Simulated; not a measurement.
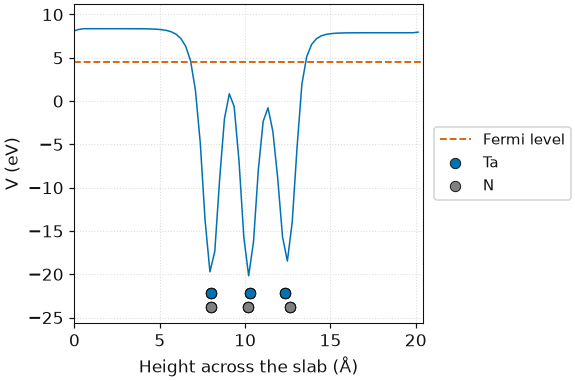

Plane-averaged electrostatic potential energy of an electron across the slab; circles at the bottom mark the heights of the atoms (positions after relaxation).

The material is a (100) slab cut from TaN (Fm-3m), ended by TaN planes, 24 atoms in the cell.

Level of theory: DFT PBE, scalar-relativistic, plane waves, PAW, no spin polarisation, 3×3×1 k mesh, 420 eV cutoff, Gaussian smearing of 0.1 eV.

Question: Read off the work function of each face.

Answer: The work function is 3.37 eV at the right face and 3.83 eV at the left.

Question: How thick are slab and vacuum?

Answer: The outermost atoms are 4.6 Å apart, which leaves 15.8 Å of vacuum in a cell 20.4 Å high.

Question: Do the two faces differ, and what does that say about the slab's dipole?

Answer: The vacuum level is 0.47 eV higher at the left than at the right, so the slab carries a dipole along its normal; the ramp in the vacuum, at or near the edge of the plot, is the dipole correction that keeps each side flat. Atoms held fixed in the relaxation can make the faces differ, or add to their difference.

Spin-orbit coupling is left out, which matters for Ta.

Time and hardware: a run of the PBE relaxation behind this (24 atoms in its input) took 57 s of wall time on 4 threads of Arm Neoverse V2, with a peak memory of 1.6 GiB. Command: `dft run input.yaml --threads 4 --pin off --max-ram 10240MiB --backend cpu --events-out ev --progress --plain --runs-dir out`. The host was shared, so the time is rough. The program was a development build.
